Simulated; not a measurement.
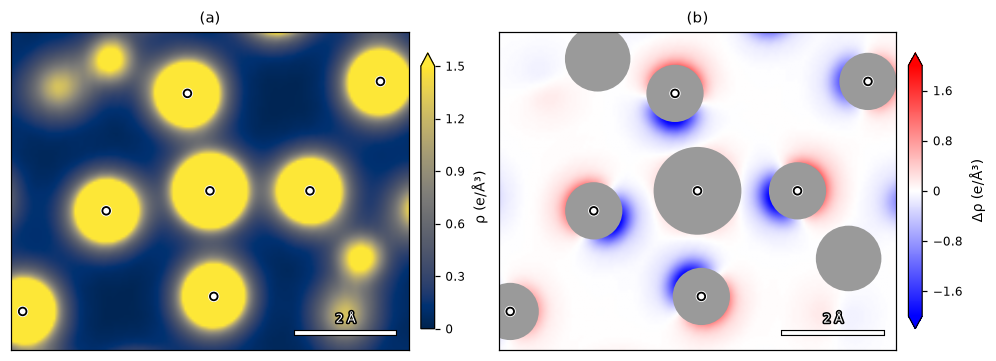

A point defect in TiO2, in a 48-site supercell (relaxed): (a) valence pseudo-density and (b) its difference from the perfect crystal, on a plane through the defect site (centre) and two of its neighbours; periodic copies of the defect may show near the edges. Circles mark nuclei; grey discs cover the cores in (b).

Host space group Pbcn; k mesh 2×2×2, Gaussian smearing of 0.05 eV; spin-polarised. Periodic copies of the defect are only 8.7 Å apart, so its states may overlap. The defect started at one place with small seeded moments; other sites and spin states weren't tried.

These are results of DFT PBE, scalar-relativistic, plane waves, PAW, not measurements.

Question: Which defect is it: interstitial H, interstitial Li or In on a titanium site?

Answer: In on a titanium site: the site holds an atom whose density differs from that of its host twins. Counted by group (filled d shells left out), the cell holds 1 valence electron fewer than the perfect one, and a moment of 0.3 μB.

Run times: 6.6 min (neutral defect) and 17 s (perfect supercell), on 4 threads of Arm Neoverse N1, on a shared host.
